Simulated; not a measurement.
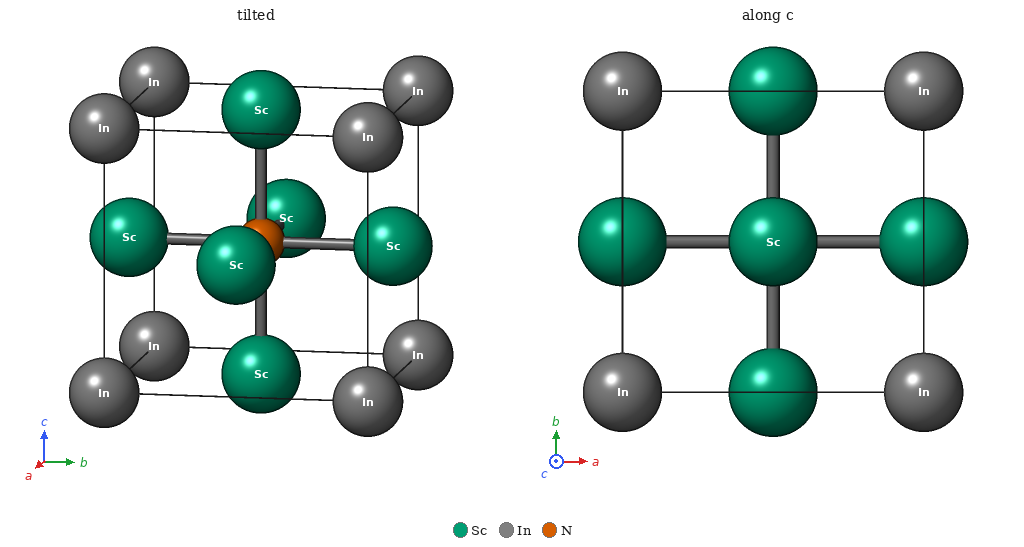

View slightly off an axis and along the c axis, drawn as a ball-and-stick model. One conventional unit cell is framed, with atoms on its boundary repeated.

Sc3InN, cubic antiperovskite, space group Pm-3m (No. 221), a = 4.470 Å, b = 4.470 Å, c = 4.470 Å, α = 90.00°, β = 90.00°, γ = 90.00°. Provenance: a structure as deposited in the Crystallography Open Database. Earlier steps of the study may have refined or changed the cell and positions. It was the input of a calculation with the program.

This one geometry was computed with an electronic-structure code (DFT, plane waves, PAW) at four levels of theory: PBE with spin-orbit coupling, PBEsol, PBE and r2SCAN.

Question: Which level gives the highest pressure at this volume, and what does that say about its equilibrium volume?

Answer: Highest: PBE with spin-orbit coupling (0.0 GPa) and PBE (0.0 GPa), which points to the largest equilibrium volume. Lowest, with the smallest volume: PBEsol (-3.9 GPa). Levels within 0.5 GPa of each other can't be told apart.

Question: How does the band gap change with the level of theory?

Answer: All levels give a metal.

Question: Collect the results in a table.

Answer:
| level | cutoff (eV) | k-mesh of the run's cell | gap (eV) | pressure (GPa) |
| --- | --- | --- | --- | --- |
| PBE with spin-orbit coupling | 420 | 8×8×8 | metal | 0.0 |
| PBEsol | 420 | 8×8×8 | metal | -3.9 |
| PBE | 420 | 8×8×8 | metal | 0.0 |
| r2SCAN | 500 | 8×8×8 | metal | -1.1 |

Gaps are taken on the k-mesh, the band path or extra points of each run.

Wall times with 5 atoms in the input: PBEsol single point, 55 s; PBE single point, 73 s; r2SCAN single point, 81 s; PBE single point with spin-orbit coupling, 1.9 min. They ran on one thread of Arm Neoverse V2. Launch command: `dft run input.yaml --threads 1 --pin off --max-ram 2560MiB --backend cpu --events-out ev --progress --plain --runs-dir out`. The times give a sense of scale, and aren't a controlled comparison. The hosts were shared, and the program was a development build.
